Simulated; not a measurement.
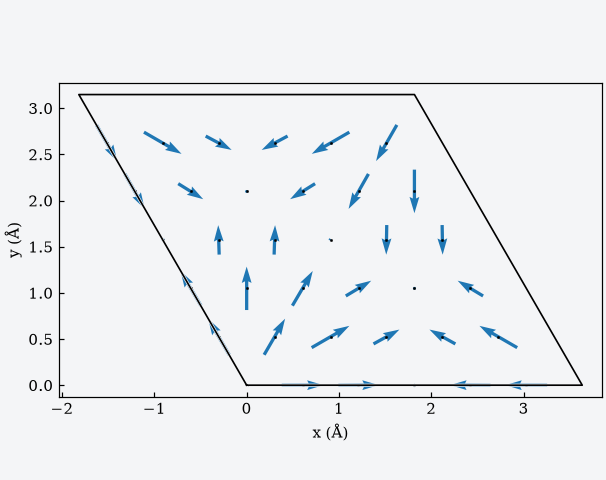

A bilayer of two ZrBrN sheets (12 atoms in the cell). 
- The upper layer of a bilayer is slid over the lower one; relaxed at each slide: nothing; the origin of the map has Br7 above Br6; the distance between the facing planes is held at 3.23 Å.
- Places are given modulo a cell vector. The map is drawn in real space over the plane of the slide.
- The scan uses a 6 × 6 grid; 10 points were computed and 26 follow by symmetry.
- At a held distance the lowest stacking need not be the one that binds best once the distance relaxes.
- Computed with DFT PBE+D3(BJ), scalar-relativistic, plane waves, PAW. Settings: cutoff 420 eV, k-mesh 9×9×1, gaussian smearing 0.05 eV, no spin polarisation.

Drawn: dots at the grid points, arrows along the force (downhill), their lengths compressed, the outline of one cell of the plane.

The arrows alone are given. Where are the wells?

The arrows converge at (4/6, 2/6) of the cell vectors; (2/6, 4/6) of the cell vectors (read from the interpolated surface).

The energy map of the same scan:

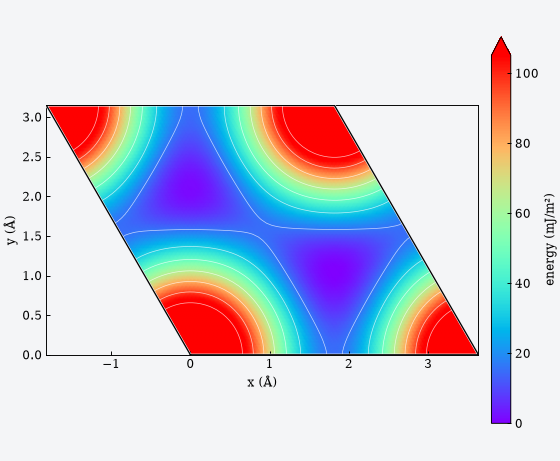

Energies are in mJ/m², from the lowest grid point; between grid points the surface is interpolated.

Timing: the run behind this (12 atoms in its input) took 22 min (wall time) on one thread of Arm Neoverse N1. The command was `dft run input.yaml --threads 1 --pin off --max-ram 3072MiB --backend cpu --events-out ev --progress --plain --runs-dir out`. The host was shared, so the time is rough. The program was a development build.
